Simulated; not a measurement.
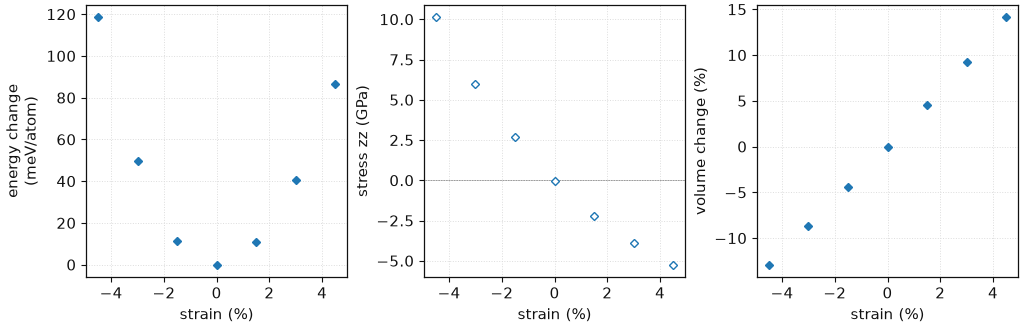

How it was computed, with an electronic-structure code: energy, stress and cell of a relaxed crystal along a series of strains, atoms and what the cell freedom names relaxed within the symmetry; stress is positive in compression; plane waves with PAW datasets, Γ-centred k mesh; energies extrapolated to zero smearing. Level: PBEsol, no spin polarisation.

```json
{"setting": "wave cutoff", "value": "420 eV"}
{"setting": "k mesh", "value": "12×12×8"}
{"setting": "occupations", "value": "Gaussian"}
{"setting": "smearing width", "value": "0.1 eV"}
{"setting": "strain kind", "value": "isotropic"}
{"setting": "cell freedom", "value": "cell held, all vectors scaled"}
```

Cell as given: a = 4.521 Å, b = 4.521 Å, c = 6.394 Å, α = 90.00°, β = 90.00°, γ = 90.00°; 4 atoms.

Figure. Energy change, stress zz and volume change against strain for BiTe, space group Fm-3m (No. 225).

The energy rises on both sides of the starting structure, which is therefore the lowest of these points. The energy change is 118 meV/atom at strain −4.5 % and 86 meV/atom at 4.5 %; the lowest computed point is at strain 0.0 % (0 meV/atom), in a single well. The stress zz falls from 10.12 GPa at strain −4.5 % to −5.24 GPa at 4.5 %, and changes sign near 0.0 %. The volume change rises from −12.90 % at strain −4.5 % to 14.12 % at 4.5 %. The solid is metallic at every point.

Run times: 6 timed runs behind this (PBEsol single point; inputs of 4 atoms) took 22 to 26 s of wall time each (median 26 s), on one thread of Intel Xeon Platinum 8375C (Ice Lake). Launch command: `dft run input.yaml --threads 1 --pin off --max-ram 2560MiB --backend cpu --events-out ev --progress --plain --runs-dir out`. The hosts were shared, and the program was a development build.
